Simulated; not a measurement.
The calculation's input:

```
crystal:
  lattice:
    - [3.8482904267, 0.0, 0.0047199143]
    - [0.0, 3.8482933212, 0.0]
    - [-1.9215165413, 0.0, 2.130858072]
  atoms:
    - { symbol: Al, position: [0.0, 0.0, 0.0] }
    - { symbol: Al, position: [0.5, 0.5, 0.0] }
basis:
  ecutwfc: 420
kpoints:
  mp_grid: { grid: [9, 9, 16] }
hamiltonian:
  xc: pbe
scf:
  occupations: { method: gaussian, width: 0.1 }
output:
  forces: true
  stress: true
  eigenvalues: true
  write_density: true
  write_potential: true
  elf: true
  volumetric_format: npy
```

Launched as:

```sh
dft run input.yaml --threads 4 --pin off --max-ram 8192MiB --backend cpu --events-out ev --progress --plain --runs-dir out
```

Space group I4/mmm (the run itself found C2/m); a structure from a database of computed crystals, not necessarily the ambient phase; changed on purpose from its base cell (band edges of the strained film's bulk); computed pressure about 5 GPa in this cell.

Computed with DFT PBE, scalar-relativistic, plane waves, PAW.

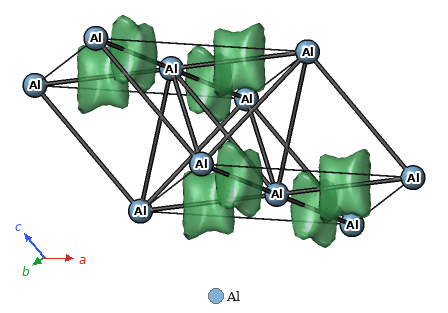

Al. Isosurface of the ELF at 0.65 (green), seen at an oblique angle. Core shells and regions of very low density are left out. Sticks mark near contacts.

In a PAW calculation such maps are meaningful between the atoms, not at the nuclei.

Question: Describe the localisation domains.

Answer: The ELF exceeds this value in four regions between bonded Al–Al atoms, counted in one cell of 2 atoms. Regions shared between cells count once.

Values along some short contacts:
Al–Al (2.72 Å): the ELF peaks at about 0.70 between the atoms. Al–Al (2.87 Å): the ELF peaks at about 0.60 between the atoms.

Time and hardware: the PBE single point behind this (2 atoms in its input) took 4.8 s of wall time on 4 threads of AMD EPYC (Zen 3), with a peak memory of 0.4 GiB. The host was shared with other jobs. The program was a development build.
